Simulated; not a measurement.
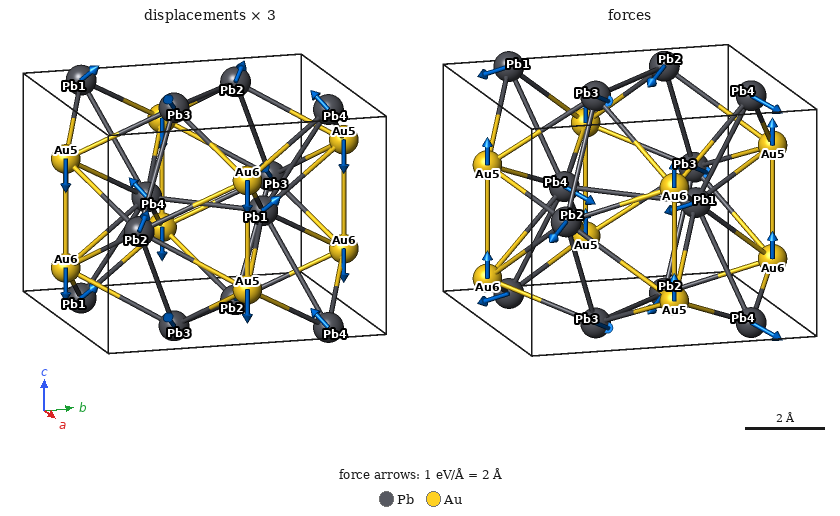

Left: solid Pb2Au (set up in Ibam) in its unrelaxed database cell, with blue arrows for the displacements applied to it (without the part that the change of the cell carries along). Right: the displaced structure with the computed forces. Besides, the cell is strained by +4.1 % along c, +4.0 % along a, +2.5 % along b (volume +11.0 %). A ball-and-stick model of the conventional cell (2 times the calculation's cell), seen slightly off an axis. Lengths and directions refer to the drawn axes.

Theory: DFT PBE, scalar-relativistic, plane waves, PAW. Set-up: plane-wave cutoff 420 eV; k-point mesh 8 × 8 × 8; occupations gaussian; smearing width 0.1 eV; no spin polarisation.

**Where do the forces point?**

Atoms are displaced by up to 0.30 Å (root mean square over those that move 0.26 Å) relative to the cell: Au5 0.30 Å along −c, Pb3 0.24 Å along [2 −2 3]. No relaxation follows. It costs 74.1 meV per atom. Pressure: 1.7 GPa before, −1.5 GPa after. The principal stresses (compression positive) are −1.4 GPa along b and −1.5 GPa across it. The largest forces, 0.5 eV/Å, act on Pb1, Pb2, Pb3 and Pb4; on Pb1 it points roughly along [−1 −1 −1]. The forces mostly point back along the displacements (cosine −0.94). Some distances before and after: Pb–Pb 3.353 → 3.823 Å, Au–Pb 3.136 → 3.008 to 3.430 Å, Au–Au 2.858 → 2.975 Å, Pb–Pb 3.431 → 3.377 Å. The space group (tolerance 0.01 Å) goes from Ibam (No. 72) to Iba2 (No. 45).

Of two timed runs behind this (PBE single point; inputs of 6 atoms), the shorter took 60 s of wall time and the longer 1.7 min, on one thread (processor not recorded). The program was a development build.
